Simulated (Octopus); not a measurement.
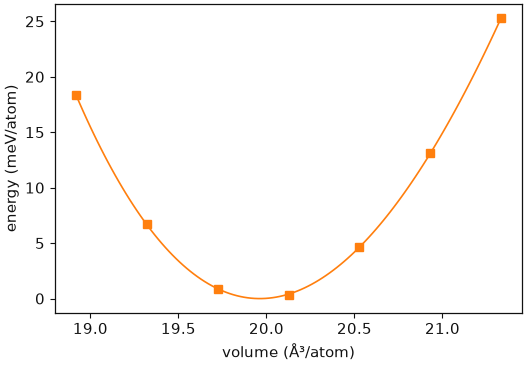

The figure shows the energy against volume.

Calculation (Octopus 16.4): DFT on a real-space grid with pseudopotentials, no spin polarisation; energies at scaled volumes of the given cell, shape and fractions fixed, counted from the fit's minimum, third-order Birch-Murnaghan fit. Level: PBEsol.

Q: For which of these solids was it computed?
A. SiC, F-43m (No. 216)
B. Si, P6_3/mmc (No. 194)
C. YN, Fm-3m (No. 225)

A: B, Si: energy from 0.36 meV/atom to 25.28 meV/atom, V0 19.96 Å³/atom, B0 97.5 GPa. The others give: YN, energy from 0.61 meV/atom to 35.75 meV/atom, V0 14.32 Å³/atom, B0 170 GPa; SiC, energy from −0.09 meV/atom to 26.51 meV/atom, V0 10.33 Å³/atom, B0 221 GPa.

For Si, limits of the calculation: the atomic fractions, and in a volume scan the shape, are frozen while scaling, which makes layered, chain and framework solids too stiff.

Time and hardware: 24 timed runs behind this (PBEsol equation of state; inputs of 2 to 4 atoms) took 1.7 to 59 min of wall time each (median 2.9 min), on one thread of various Arm Neoverse and Intel Xeon processors. The hosts were shared with other jobs, which can slow a run.
